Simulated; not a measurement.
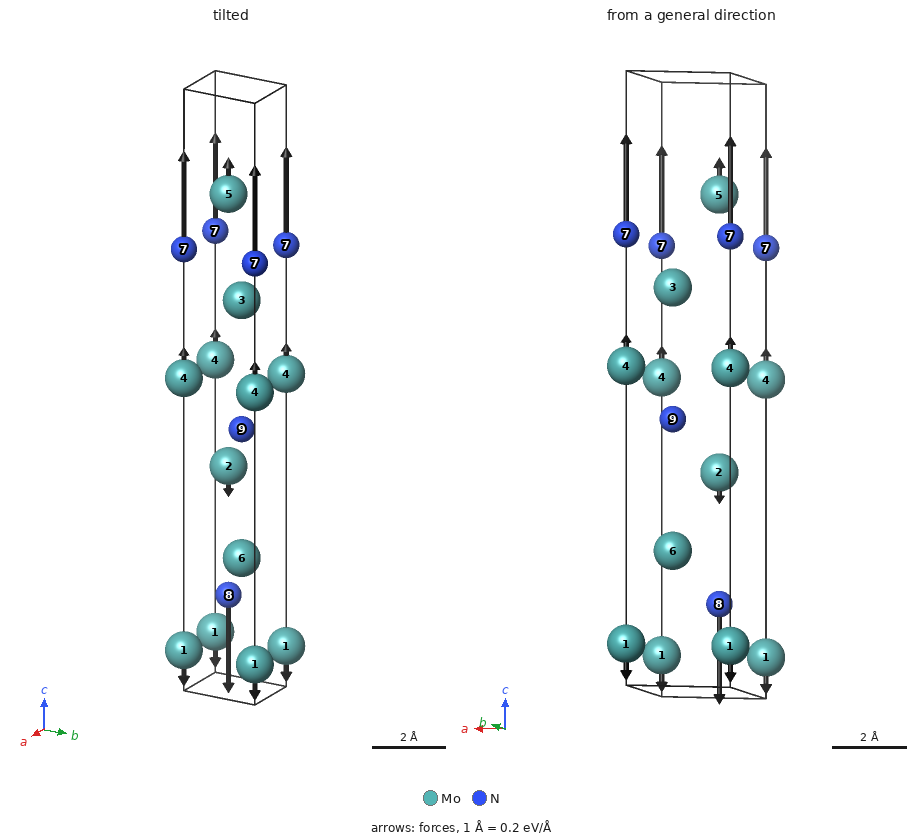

Figure: spheres-only view slightly off an axis and from a general direction. Atoms at the boundary of the simulation cell (the box) are drawn once for each face, edge or corner they touch. The arrows are the computed forces on the atoms.

System: Mo2N. Computational set-up: DFT PBEsol, scalar-relativistic, plane waves, PAW, a kinetic-energy cutoff of 420 eV, the zone sampled with 19×19×4 points, Gaussian smearing of 0.15 eV, no spin polarisation.

Would an optimiser stop at this geometry?

Answer. No. The atoms still feel forces of up to about 0.48 eV/Å, far above a usual threshold of 0.01 to 0.03 eV/Å.

Which atom carries the strongest force?

Answer. N7 and N8, about 0.48 eV/Å.

Origin of the cell: a structure listed in the Materials Project. The crystal was then opened or pressed together across a cut. It was the input of a calculation with the program.

The PBEsol single point behind this (9 atoms in its input) needed 21 s of wall time on 2 threads of Intel Xeon 6975P-C (Granite Rapids), with a peak memory of 0.96 GiB. The host was shared, and the program was a development build.
